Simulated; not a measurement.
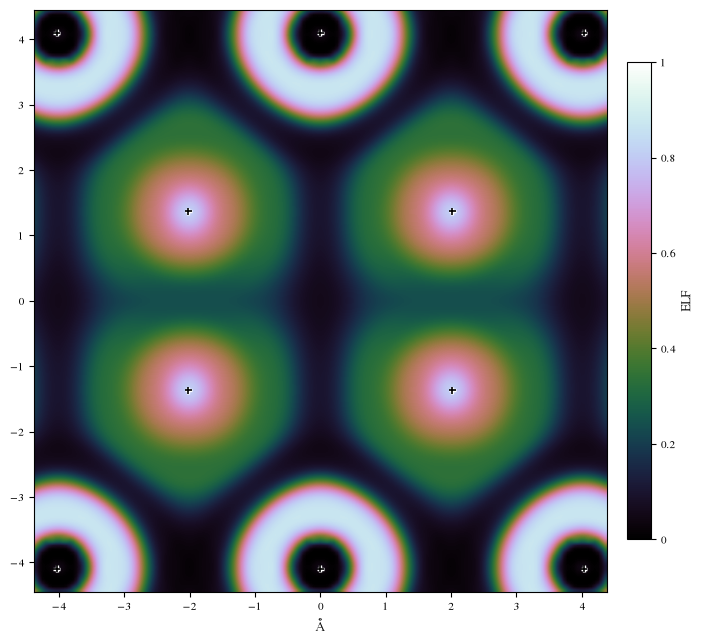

The electron localisation function on a plane through atoms (crosses mark nuclei in the plane).

These are results of DFT LDA, scalar-relativistic, plane waves, PAW, not measurements.

Candidates:
A. Cu₃Pd, a = 3.61 Å, b = 3.61 Å, c = 3.61 Å, α = 90.00°, β = 90.00°, γ = 90.00°. Space group Pm-3m; computed without spin polarisation.
B. BaAu₂, a = 4.74 Å, b = 4.74 Å, c = 4.03 Å, α = 90.00°, β = 90.00°, γ = 120.00°. Space group P6/mmm.
C. SnPt₃, a = 3.98 Å, b = 3.98 Å, c = 3.98 Å, α = 90.00°, β = 90.00°, γ = 90.00°. Space group Pm-3m.

**Which candidate gave the map?**

Candidate B: BaAu₂ on the (110) plane of the conventional cell, which holds Ba and Au. Au–Au (2.73 Å): the ELF is about 0.25 at the midpoint: no localised pair shows between them. Ba–Au (3.40 Å): the ELF is about 0.10 at the midpoint; no shared electron pair shows on this line.

Cost: 3 timed runs behind this (LDA cell relaxation; inputs of 3 to 4 atoms) took 40 to 91 s of wall time each, on one thread of various Arm Neoverse and Intel Xeon processors. The hosts were shared with other jobs. The program was a development build.
